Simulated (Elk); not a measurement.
System: antifluorite-type Na₂S, space group Fm-3m (No. 225), 3 atoms in the primitive cell. The cell is scaled uniformly. Computed with Elk 11.2.3 (patched build): PBEsol, all-electron APW+lo, no spin polarisation, no spin-orbit coupling, 7×7×7 k mesh.

At 23.39 Å³/atom the lowest conduction level lies 2.36 eV (Γ) above the valence top at Γ.

How does this level move from 21.98 Å³/atom to 24.79 Å³/atom?

Γ falls by 0.38 eV. A straight line against ln V has a slope of −3.2 eV at Γ.

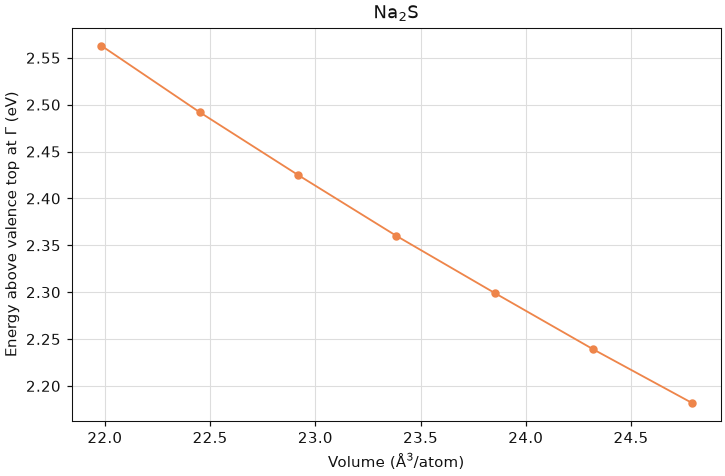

Lowest conduction level at Γ, counted from the valence-band top at Γ.

| volume | Γ (eV) |
| --- | --- |
| 21.98 Å³/atom | 2.56 |
| 22.45 Å³/atom | 2.49 |
| 22.92 Å³/atom | 2.42 |
| 23.39 Å³/atom | 2.36 |
| 23.85 Å³/atom | 2.30 |
| 24.32 Å³/atom | 2.24 |
| 24.79 Å³/atom | 2.18 |

LDA, GGA and most meta-GGA functionals understate gaps.

Cost: 7 timed runs behind this (PBEsol equation of state; inputs of 3 atoms) took 50 to 70 s of wall time each (median 57 s), on 4 threads of Arm Neoverse V1. Launch command: `OMP_NUM_THREADS=4 elk`. The hosts were shared with other jobs, which can slow a run.
